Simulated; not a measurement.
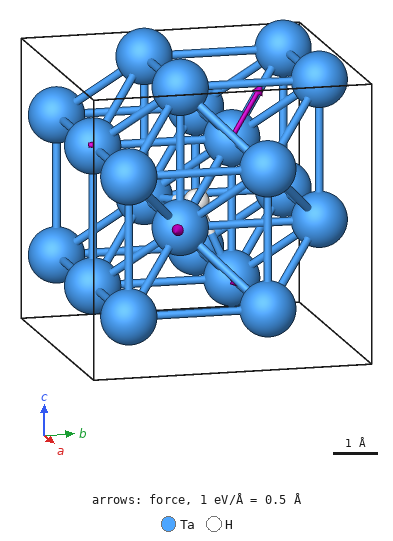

Starting geometry of a defect cell of composition Ta16H with the computed forces as purple arrows. The picture is a ball-and-stick view of the cell of the calculation (origin shifted), seen slightly off an axis.

Case: H interstitial, charge +0, atoms relaxed.

Level of theory: DFT PBE, scalar-relativistic, plane waves, PAW. Settings: plane-wave cutoff 420 eV; k-point mesh 4 × 4 × 4; occupations gaussian; smearing width 0.1 eV; mesh shifted by (0.5, 0.5, 0.5); no spin polarisation; atoms relaxed in a fixed cell; force threshold 0.02 eV/Å; at most 60 steps.

Q: What follows when this structure is relaxed?

A: It isn't relaxed: the largest force vector, on a Ta atom, is 2.87 eV/Å. The final displacements follow the starting forces only in part (cosine between the two patterns 0.83). The H atom moves most: 0.19 Å roughly along −c. By element the largest moves are H 0.19 Å, Ta 0.07 Å. The lattice vectors keep their values. Near-neighbour distances that change, for instance: H–Ta 1.682 → 1.918 Å, H–Ta 2.036 → 1.918 Å, Ta–Ta 3.319 → 3.425 Å, Ta–Ta 3.319 → 3.214 Å. Among the angles between lasting bonds that change: Ta–H–Ta 94.1° → 101.7°, Ta–H–Ta 109.3° → 101.7°, Ta–H–Ta 95.6° → 101.7°. After 3 accepted moves (4 points after the start) the energy has fallen by 0.350 eV per cell of the calculation. Largest force component: 2.5 eV/Å at the start, 0.011 eV/Å at the end. 1 step only repeated the SCF at the same geometry. The run took 4.4 min on 4 threads of Arm Neoverse V1, on a shared host, peak memory 1.5 GiB.

Limits of the set-up: the periodic images lie only 6.6 Å apart, so the values are limited by the cell's size.
